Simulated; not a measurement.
The structure in question:

```
CELL_PARAMETERS angstrom
6.23922 0.00000 0.00000
0.00000 6.23922 0.00000
0.00000 0.00000 6.23922
ATOMIC_POSITIONS crystal
Zn 0.50000 0.50000 0.00000
Zn 0.50000 0.00000 0.50000
Zn 0.00000 0.50000 0.50000
Zn 0.00000 0.00000 0.00000
Se 0.10996 0.89004 0.39004
Se 0.89004 0.39004 0.10996
Se 0.39004 0.10996 0.89004
Se 0.60996 0.60996 0.60996
Se 0.89004 0.10996 0.60996
Se 0.10996 0.60996 0.89004
Se 0.60996 0.89004 0.10996
Se 0.39004 0.39004 0.39004
```

**Before looking at a picture, describe the arrangement of atoms.**

Formula: ZnSe₂. It is primitive cubic, space group Pa-3 (No. 205). Type of structure: pyrite. It has 12 atoms to the cell (4 Zn, 8 Se). Around each Zn lie six Se in an octahedral arrangement at 2.62 Å. The Se atoms are each bonded to three Zn and one Se in a distorted tetrahedral arrangement (2.62 Å to Zn, 2.38 Å to Se). The bonds build a three-dimensional framework.

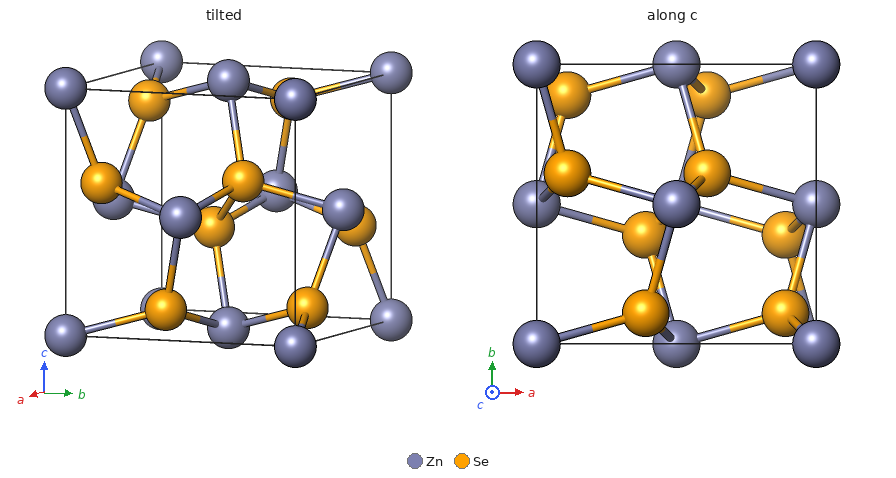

Ball-and-stick representation of a periodic structure, projected slightly off an axis and along the c axis. Thin lines show the conventional unit cell, with boundary atoms drawn in all their periodic places. Colours: zinc blue, selenium orange.

It goes back to a structure listed in the Materials Project. The structure drawn was relaxed with DFT PBEsol, scalar-relativistic, plane waves, PAW.

Time and hardware: a run of the PBEsol cell relaxation behind this (12 atoms in its input) took 14 s on 4 threads of Intel Xeon 6975P-C (Granite Rapids), with a peak memory of 1 GiB. The command was `dft run input.yaml --threads 4 --pin off --max-ram 12288MiB --backend cpu --events-out ev --progress --plain --runs-dir out`. The host was shared, and the program was a development build.
